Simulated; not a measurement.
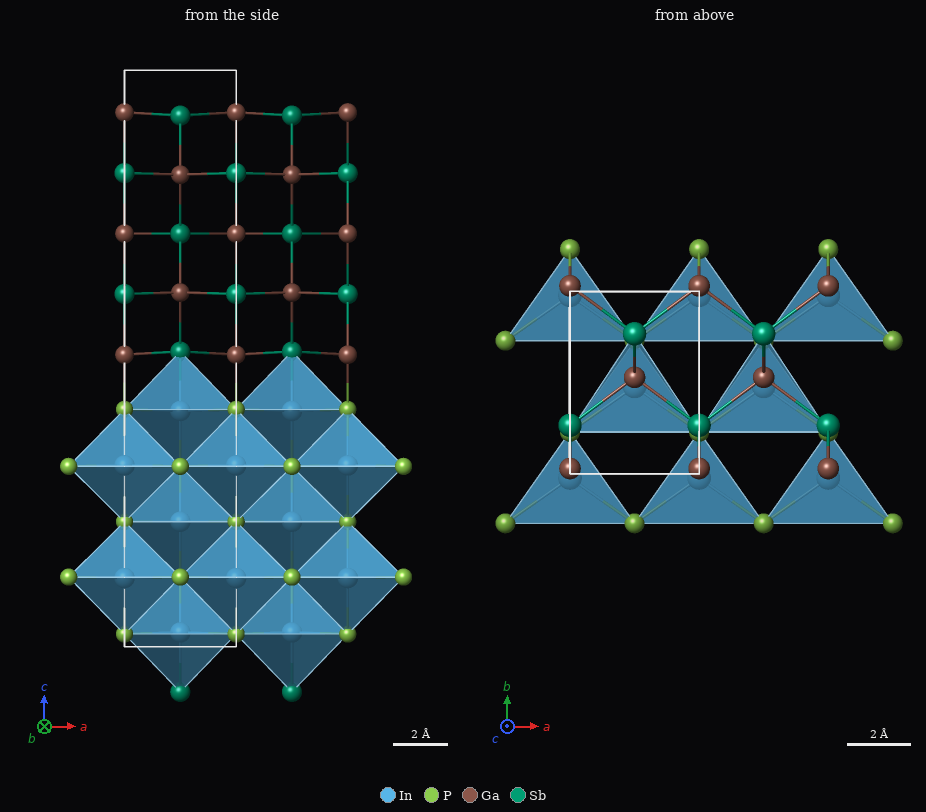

A polyhedral picture of a periodic stack of two materials, seen from the side and from above; the box is the simulation cell in a reduced setting, and 2×1 cells are drawn in the plane (a layer on the cell's face shows at both ends).

**What is joined to what, and on which faces?**

InP (1 1 0) (F-43m, 10 atoms) and GaSb (1 1 0) (F-43m, 10 atoms).

**Give the in-plane cell and the period of the stack.**

The in-plane vectors are 4.16 and 5.88 Å long, those of InP, to which GaSb is strained; the stack repeats after 21.5 Å.

The atoms and the stacking vector were relaxed with DFT PBEsol, scalar-relativistic, plane waves, PAW, the in-plane cell held. The two parents, named as they started, are listed structures, not always the stable forms, and thin layers can change their stacking on relaxation.

Time and hardware: the PBEsol cell relaxation behind this (20 atoms in its input) took 33 min (wall time) on 2 threads of Arm Neoverse V2, with a peak memory of 3 GiB. The host was shared, and the program was a development build.
